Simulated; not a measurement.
# What a change does: geometry relaxation on HfN

System: HfN (Fm-3m, 2 atoms in the cell).
Method of the first run: Kohn-Sham DFT of a periodic cell, LDA, all-electron LAPW, scalar-relativistic, no spin polarisation.

The structure derives from an entry of the Crystallography Open Database. Text and figures count atoms from 1; the logs count them from 0 in places.

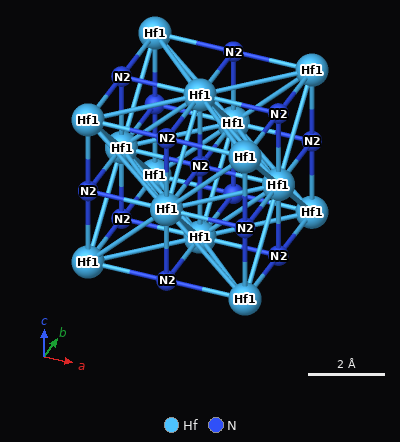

Figure 1. The structure as given in the input (ball-and-stick view of the cell 4 times as large as that of the calculation, set on its symmetry axes, seen at an oblique angle; atoms are numbered from 1 in the order of the input). Near neighbours in the crystal (not all of them lie inside the picture): Hf has 12 Hf at 3.19 Å and 6 N at 2.26 Å; N has 6 Hf at 2.26 Å.

## Input file, the first run
```yaml
crystal:
  lattice:
    - [0.0, 2.256, 2.256]
    - [2.256, 0.0, 2.256]
    - [2.256, 2.256, 0.0]
  atoms:
    - { symbol: Hf, position: [0.0, 0.0, 0.0] }
    - { symbol: "N", position: [0.5, 0.5, 0.5] }
kpoints:
  mp_grid: { grid: [10, 10, 10] }
scf:
  occupations: { method: fermi_dirac, width: 0.05 }
hamiltonian:
  xc: lda
  pseudopotentials: { kind: all_electron, lapw: { basis_error: 0.001 } }
output:
  forces: true
  stress: true
relax:
  f_tol: 0.005
  max_steps: 60
  cell: {}
```

Command:
```bash
dft run input.yaml --threads 1 --pin off --max-ram 3072MiB --backend cpu --events-out ev --progress --plain --runs-dir out
```

Hardware: 1 thread of Arm Neoverse V1, 24 GiB of memory available, shared host.

## Output, shortened to warnings, some set-up lines, iterations and results (the first run)
```
Basis set: ecut = 367.5605755975445 eV, 339 PW (Γ), exchange–correlation at level 2
Symmetry: 48 space group operations
k-points: 47 of 1000
Initial density: superposition of atomic densities (chi_scale 0.1, normalization cell, long waves kept (reshape's long-wave potential 0.00 eV rms))
[...]
SCF iter   1: F=—  HF=-411491.815423 eV  |F-HF|=—  |Δ(HF+E_count)|=         —  Δρ=1.28e-1  dr2=4.87e0  ethr=9.94e-3  ⟨swp⟩=2.0  Hψ=8786  notcnv=0
SCF iter   2: F=—  HF=-411490.966049 eV  |F-HF|=—  |Δ(HF+E_count)|=   8.49e-1  Δρ=8.37e-2  dr2=1.78e0  ethr=9.94e-3  ⟨swp⟩=3.0  Hψ=4224  notcnv=0
SCF iter   3: F=—  HF=-411489.883078 eV  |F-HF|=—  |Δ(HF+E_count)|=    1.08e0  Δρ=1.50e-2  dr2=6.20e-2  ethr=1.26e-4  ⟨swp⟩=2.0  Hψ=7146  notcnv=0
SCF iter   4: F=—  HF=-411489.872743 eV  |F-HF|=—  |Δ(HF+E_count)|=         —  Δρ=1.76e-3  dr2=7.39e-4  ethr=1.26e-4  ⟨swp⟩=2.1  Hψ=4435  notcnv=0
SCF iter   5: F=—  HF=-411489.863011 eV  |F-HF|=—  |Δ(HF+E_count)|=   9.73e-3  Δρ=3.46e-3  dr2=3.76e-3  ethr=1.51e-6  ⟨swp⟩=3.0  Hψ=4522  notcnv=0
[... 25 lines ...]
relax step   4: F+E_penalty+E_count = -411489.87866206 eV  Δ(F+E_penalty+E_count) = -1.142e-5 eV  max|allowed force component| = 1.183e-30 eV/Å  Δτ_max = 0.0000 Å  P = -0.005 …
SCF iter   1: F=—  HF=-411489.878662 eV  |F-HF|=—  |Δ(HF+E_count)|=         —  Δρ=9.48e-6  dr2=2.12e-8  ethr=4.33e-11  ⟨swp⟩=2.4  Hψ=6516  notcnv=0
SCF iter   2: F=-411489.878662 eV  HF=-411489.878662 eV  |F-HF|=6.46e-9  |Δ(HF+E_count)|=   1.29e-8  Δρ=4.54e-6  dr2=2.58e-9  ethr=4.33e-11  ⟨swp⟩=2.3  Hψ=4216  notcnv=0
SCF 5 converged in 2 iterations: F = -411489.878662 eV  dr2 = 2.58e-9
relax step   5: F+E_penalty+E_count = -411489.87866155 eV  Δ(F+E_penalty+E_count) = +5.017e-7 eV  max|allowed force component| = 1.315e-30 eV/Å  Δτ_max = 0.0000 Å  P = -0.007 …
basis re-selected at this cell: Δ(F+E_penalty+E_count) = +5.017e-7 eV, ΔP = -0.002 GPa vs the last step (what re-selecting the basis moved, after the strain that the cell walked since its last selection, with what the two solves' SCF thresholds leave and, on support functions, any second-order …
SCF converged after 2 iterations
Free energy (F): -411489.878662 eV
Harris-Foulkes:  -411489.878662 eV  (|F-HF|=6.46e-9)
Internal energy: -411489.872581 eV  (E = F + TS)
E sigma→0 (E₀):  -411489.875621 eV
Entropy (-TS):   -0.006081 eV (-3.040 meV/atom)
Fermi energy:    24.693777 eV
--- Per-component energies (eV) ---
  E_band       = -4349.394161
  E_kinetic    = 457564.072911
  E_xc         = -8349.394118
  E_electrostatic = -860704.551375  (all electrons and nuclei)
  E_smearing   = -0.006081  (= −TS)
  E_closure    = 0.000000  (closes the sum)
  E_atoms      = -411468.675594  (free atoms, spherical and without spin; not in F)
  Σ components = -411489.878662   (vs F -411489.878662, Δ=0.00e0)
  Basis errors (estimates in eV, not in F): energy 3.6e-4 per atom: plane waves 3.3e-4 (1.9e-4 summed), levels above the bands 2.2e-22, relativity 1.1e-8, radial functions 2.5e-5, core shells 1.5e-6; eigenvalues (radial functions only) 3.5e-6; not estimated: angular momenta, meshes, grids; target …
--- Forces (eV/Å), atoms counted from 1 ---
  atom   1  Hf     0.00000000    -0.00000000     0.00000000
  atom   2  N      0.00000000    -0.00000000     0.00000000
  max |Σ_I F_I| component: 2.63e-30 eV/Å
--- Stress (GPa, compression-positive) ---
       -0.006542      -0.000000      -0.000000
       -0.000000      -0.006542      -0.000000
       -0.000000      -0.000000      -0.006542
  P = ⅓ Tr σ = -0.0065 GPa (-0.065 kbar)
--- Relaxed structure (4 steps of the walk, 4 accepted, 1 SCFs on fresh bases) ---
  F+E_penalty+E_count = -411489.87866155 eV   max|allowed force component| = 1.315e-30 eV/Å   (the final SCF, on the basis selected at the relaxed cell)
  cell:  # Å, volume = 22.3099 Å³
    - [-2.3108308321061655e-34, 2.2343745487769002, 2.2343745487769002]
    - [2.2343745487769002, 1.3994359673159723e-33, 2.2343745487769002]
    - [2.2343745487769002, 2.2343745487769002, 1.0700281269080738e-33]
  atoms:
    - { symbol: Hf, position: [-2.4454728811406836e-36, 3.557051463475967e-36, 2.8901043140760933e-36] }
[...]
```

The input of the second run differs as follows (lines with − go, lines with + come):
```diff
-  xc: lda
+  xc: pbesol
+  dispersion: d4
-  f_tol: 0.005
+  f_tol: 0.02
```

How does the second run compare with the first run?

The total energies belong to different models, so their difference says nothing on which is more stable or more accurate. The volume per atom goes from 11.15 to 11.30 Å³. The functional changes from LDA to PBEsol. The SCF takes 24 iterations over all geometry steps against 25.

## Output, shortened to warnings, some set-up lines, iterations and results (the second run)
```
Basis set: ecut = 367.67115834623354 eV, 339 PW (Γ), exchange–correlation at level 2
Symmetry: 48 space group operations
k-points: 47 of 1000
Initial density: superposition of atomic densities (chi_scale 0.1, normalization cell, long waves kept (reshape's long-wave potential 0.00 eV rms))
[...]
SCF iter   1: F=—  HF=-411617.435819 eV  |F-HF|=—  |Δ(HF+E_count)|=         —  Δρ=1.24e-1  dr2=4.59e0  ethr=9.36e-3  ⟨swp⟩=2.0  Hψ=8780  notcnv=0
SCF iter   2: F=—  HF=-411616.585938 eV  |F-HF|=—  |Δ(HF+E_count)|=   8.50e-1  Δρ=7.84e-2  dr2=1.55e0  ethr=9.36e-3  ⟨swp⟩=3.0  Hψ=4223  notcnv=0
SCF iter   3: F=—  HF=-411615.627395 eV  |F-HF|=—  |Δ(HF+E_count)|=   9.59e-1  Δρ=1.45e-2  dr2=5.65e-2  ethr=1.15e-4  ⟨swp⟩=2.0  Hψ=7320  notcnv=0
SCF iter   4: F=—  HF=-411615.621197 eV  |F-HF|=—  |Δ(HF+E_count)|=         —  Δρ=1.51e-3  dr2=4.40e-4  ethr=1.15e-4  ⟨swp⟩=2.0  Hψ=4403  notcnv=0
SCF iter   5: F=—  HF=-411615.612530 eV  |F-HF|=—  |Δ(HF+E_count)|=   8.67e-3  Δρ=2.96e-3  dr2=2.75e-3  ethr=8.98e-7  ⟨swp⟩=3.0  Hψ=4630  notcnv=0
[... 24 lines ...]
relax step   4: F+E_penalty+E_count = -411615.61662355 eV  Δ(F+E_penalty+E_count) = -9.318e-7 eV  max|allowed force component| = 1.381e-30 eV/Å  Δτ_max = 0.0000 Å  P = -0.001 …
SCF iter   1: F=—  HF=-411615.616623 eV  |F-HF|=—  |Δ(HF+E_count)|=         —  Δρ=2.91e-6  dr2=1.65e-9  ethr=7.42e-12 (applied; sched 3.32e-12)  ⟨swp⟩=3.1  Hψ=7226  notcnv=0
SCF iter   2: F=-411615.616623 eV  HF=-411615.616623 eV  |F-HF|=6.40e-10  |Δ(HF+E_count)|=   5.56e-7  Δρ=1.56e-6  dr2=2.47e-10  ethr=7.96e-12 (applied; sched 3.32e-12)  …
SCF 5 converged in 2 iterations: F = -411615.616623 eV  dr2 = 2.47e-10
relax step   5: F+E_penalty+E_count = -411615.61662345 eV  Δ(F+E_penalty+E_count) = +1.038e-7 eV  max|allowed force component| = 2.958e-31 eV/Å  Δτ_max = 0.0000 Å  P = -0.001 …
basis re-selected at this cell: Δ(F+E_penalty+E_count) = +1.038e-7 eV, ΔP = -0.000 GPa vs the last step (what re-selecting the basis moved, after the strain that the cell walked since its last selection, with what the two solves' SCF thresholds leave and, on support functions, any second-order …
SCF converged after 2 iterations
Free energy (F): -411615.616623 eV
Harris-Foulkes:  -411615.616623 eV  (|F-HF|=6.40e-10)
Internal energy: -411615.610410 eV  (E = F + TS)
E sigma→0 (E₀):  -411615.613517 eV
Entropy (-TS):   -0.006214 eV (-3.107 meV/atom)
Fermi energy:    24.596019 eV
--- Per-component energies (eV) ---
  E_band       = -4363.982120
  E_kinetic    = 457786.536117
  E_xc         = -8475.715310
  E_electrostatic = -860926.099702  (all electrons and nuclei)
  E_disp       = -0.331514  (pairwise vdW)
  E_smearing   = -0.006214  (= −TS)
  E_closure    = 0.000000  (closes the sum)
  E_atoms      = -411595.030029  (free atoms, spherical and without spin; not in F)
  Σ components = -411615.616623   (vs F -411615.616623, Δ=0.00e0)
  Basis errors (estimates in eV, not in F): energy 3.4e-4 per atom: plane waves 3.2e-4 (1.8e-4 summed), levels above the bands 2.5e-21, relativity 3.7e-8, radial functions 2.1e-5, core shells 1.3e-6; eigenvalues (radial functions only) 3.5e-6; not estimated: angular momenta, meshes, grids; target …
--- Forces (eV/Å), atoms counted from 1 ---
  atom   1  Hf     0.00000000     0.00000000     0.00000000
  atom   2  N      0.00000000     0.00000000     0.00000000
  max |Σ_I F_I| component: 1.77e-30 eV/Å
--- Stress (GPa, compression-positive) ---
       -0.000985      -0.000000      -0.000000
       -0.000000      -0.000985      -0.000000
       -0.000000      -0.000000      -0.000985
  P = ⅓ Tr σ = -0.0010 GPa (-0.010 kbar)
--- Relaxed structure (4 steps of the walk, 4 accepted, 1 SCFs on fresh bases) ---
  F+E_penalty+E_count = -411615.61662345 eV   max|allowed force component| = 2.958e-31 eV/Å   (the final SCF, on the basis selected at the relaxed cell)
  cell:  # Å, volume = 22.5961 Å³
    - [7.146955909031188e-34, 2.2438873297413693, 2.2438873297413693]
    - [2.2438873297413693, 6.990213507628637e-34, 2.2438873297413693]
    - [2.2438873297413693, 2.2438873297413693, 8.022722977185117e-34]
  atoms:
[...]
```

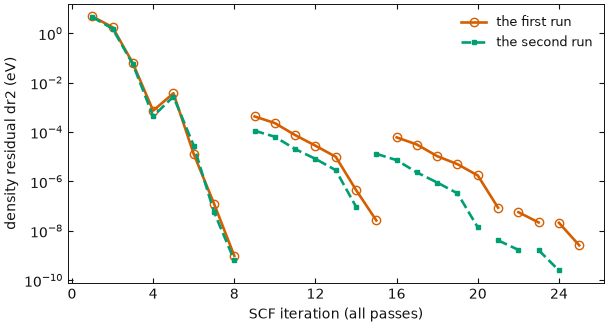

Figure 2. Convergence of the two runs: density residual dr2 against the SCF iteration. A break in a curve parts two SCF passes. The first run takes 25 iterations in all, and the second run takes 24.

## The two runs side by side

```tsv
quantity	the first run	the second run
outcome	converged	converged
free energy per atom (eV)	−205744.9393	−205807.8083
energy per atom, smearing taken to zero (eV)	−205744.9378	−205807.8068
pressure (GPa)	−0.01	0.00
volume per atom (Å³)	11.15	11.30
largest force (eV/Å)	0.000	0.000
SCF iterations	25	24
irreducible k-points	47	47
wall time (shared host)	43 s	46 s
```

For both runs: Spin–orbit coupling is left out, which matters for Hf. The cell holds an odd number of electrons but the run has no spin polarisation.
